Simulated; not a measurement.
# Energy of TiC along a strain of the cell

System: TiC (I4/mmm, 2 atoms in the cell).
Method: DFT PBE, scalar-relativistic, plane waves, PAW, no spin polarisation.

The 5 runs differ only in the geometry, by a strain of the cell at fixed fractional positions. Against run 3, the strain is εxx = η and εyy = η. The structure derives from an entry of the Crystallography Open Database.

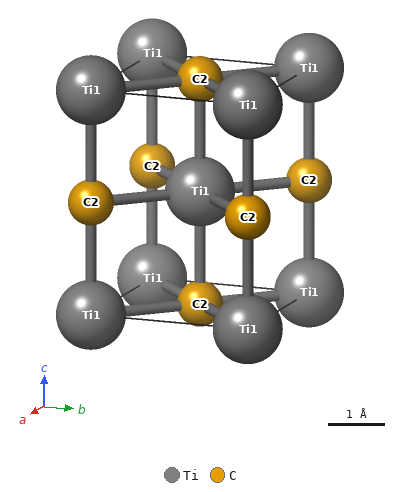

Figure 1. The structure of run 3 (ball-and-stick view of the cell 2 times as large as that of the calculation, set on its symmetry axes, seen slightly off an axis; atoms are numbered from 1 in the order of the input).

## Input of run 3
```yaml
crystal:
  lattice:
    - [0.0, 2.164, 2.09908]
    - [2.164, 0.0, 2.09908]
    - [2.164, 2.164, 0.0]
  atoms:
    - { symbol: Ti, position: [0.0, 0.0, 0.0] }
    - { symbol: C, position: [0.5, 0.5, 0.5] }
basis:
  ecutwfc: 420
kpoints:
  mp_grid: { grid: [18, 18, 18] }
hamiltonian:
  xc: pbe
scf:
  occupations: { method: gaussian, width: 0.15 }
output:
  forces: true
  stress: true
  eigenvalues: true
```

Command:
```bash
dft run input.yaml --threads 1 --pin off --max-ram 2560MiB --backend cpu --events-out ev --progress --plain --runs-dir out
```

Run 4 differs from it as follows:
```diff
-    - [0.0, 2.164, 2.09908]
-    - [2.164, 0.0, 2.09908]
-    - [2.164, 2.164, 0.0]
+    - [0.0, 2.19646, 2.09908]
+    - [2.19646, 0.0, 2.09908]
+    - [2.19646, 2.19646, 0.0]
```

## Results, with one run withheld

```tsv
run	strain parameter η (%)	free energy per atom, from the lowest run given (meV)	pressure (GPa)
1	−3.0000	57.97	28.71
2	−1.5000	18.37	18.40
3	0.0000	0.00	9.57
4	1.5000	?	?
5	3.0000	15.79	−4.34
```

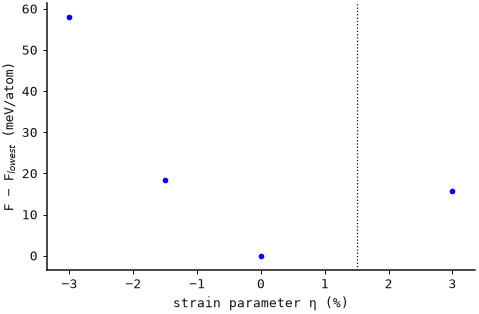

Figure 2. Free energy per atom of the runs given; the dotted line marks run 4.

Fit the runs given and predict run 4.

A quadratic polynomial in the coordinate, fitted to the 4 runs given, misses them by at most 0.81 meV per atom. With x = η + 0.3750, it reads F = 2.5863 − 10.078 x + 4.1541 x² (meV per atom). At run 4 it gives −1.71 meV per atom, and the run itself gives −0.01. The fit has its minimum at η = 0.8380 %.

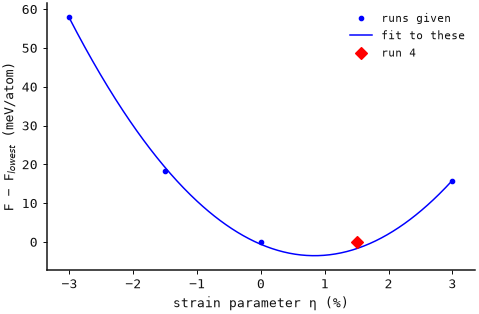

Figure 3. The fit and the withheld run.

## Output, shortened to warnings, some set-up lines, iterations and results (run 4)
```
Basis set: ecut = 420 eV, 395 PW (Γ), exchange–correlation on 48×48×48 points (8 copies of the dense FFT grid, shifted against one another)
Symmetry: 16 space group operations
k-points: 480 of 5832
Initial density: superposition of atomic densities (neutral atoms: chi_scale 0, normalization atom), corrected by the library's trained network
[...]
SCF iter   1: F=—  HF=-2752.237784 eV  |F-HF|=—  |Δ(HF+E_count)|=         —  Δρ=3.70e-3  dr2=2.02e-3  ethr=1.77e-3  ⟨swp⟩=4.3  Hψ=28489  notcnv=0
SCF iter   2: F=—  HF=-2752.237312 eV  |F-HF|=—  |Δ(HF+E_count)|=   4.71e-4  Δρ=2.34e-3  dr2=9.36e-4  ethr=1.26e-5  ⟨swp⟩=1.0  Hψ=9600  notcnv=0
SCF iter   3: F=—  HF=-2752.237201 eV  |F-HF|=—  |Δ(HF+E_count)|=   1.11e-4  Δρ=1.80e-4  dr2=2.20e-6  ethr=5.85e-6  ⟨swp⟩=2.1  Hψ=6625  notcnv=0
SCF iter   4: F=—  HF=-2752.237202 eV  |F-HF|=—  |Δ(HF+E_count)|=   1.45e-6  Δρ=2.77e-5  dr2=7.37e-8  ethr=1.38e-8  ⟨swp⟩=2.3  Hψ=9171  notcnv=0
SCF iter   5: F=-2752.237202 eV  HF=-2752.237202 eV  |F-HF|=1.57e-9  |Δ(HF+E_count)|=   8.80e-9  Δρ=5.23e-6  dr2=4.59e-9  ethr=4.60e-10  ⟨swp⟩=2.0  Hψ=9414  notcnv=0
SCF iter   6: F=-2752.237202 eV  HF=-2752.237202 eV  |F-HF|=7.50e-11  |Δ(HF+E_count)|=  2.80e-10  Δρ=8.34e-7  dr2=1.18e-10  ethr=2.87e-11  ⟨swp⟩=1.2  Hψ=17554  notcnv=0
SCF 1 converged in 6 iterations: F = -2752.237202 eV  dr2 = 1.18e-10
SCF converged after 6 iterations
Free energy (F): -2752.237202 eV
Harris-Foulkes:  -2752.237202 eV  (|F-HF|=7.50e-11)
Internal energy: -2752.233874 eV  (E = F + TS)
E sigma→0 (E₀):  -2752.235538 eV
Entropy (-TS):   -0.003328 eV (-1.664 meV/atom)
Fermi energy:    14.758196 eV
--- Per-component energies (eV) ---
  E_band       = -110.013559
  E_kinetic    = 362.715910
  E_local      = -775.014875  (includes V_loc(G=0)·N_el)
  E_nonlocal   = 32.027647
  E_hartree    = 314.898108
  E_xc         = -147.514732
  E_vxc        = -184.226803  (∫ρ·V_xc dr)
  E_paw        = -1145.299306  (= ΣΔE_a)
  E_vpaw       = -175.311816  (= ΣTr[D̂ρ^β])
  E_aug_tail   = 0.000135  (compensation charges beyond the density's cutoff)
  E_ewald      = -1394.046762
  E_smearing   = -0.003328  (= −TS)
  E_closure    = -0.000000  (closes the sum)
  Σ components = -2752.237202   (vs F -2752.237202, Δ=0.00e0)
--- Forces (eV/Å), atoms counted from 1 ---
  atom   1  Ti     0.00000000     0.00000000    -0.00000000
  atom   2  C     -0.00000000     0.00000000    -0.00000000
  max |Σ_I F_I| component: 2.47e-31 eV/Å
--- Stress (GPa, compression-positive) ---
       -4.441825       0.000000       0.000000
        0.000000      -4.441825       0.000000
        0.000000       0.000000      15.018558
  P = ⅓ Tr σ = 2.0450 GPa (20.450 kbar)
```

Time and hardware: 5 timed runs behind this (PBE single point; inputs of 2 atoms) took 2.4 to 5.6 s of wall time each (median 5.5 s), on one thread of Arm Neoverse V2. The hosts were shared with other jobs. The program was a development build.
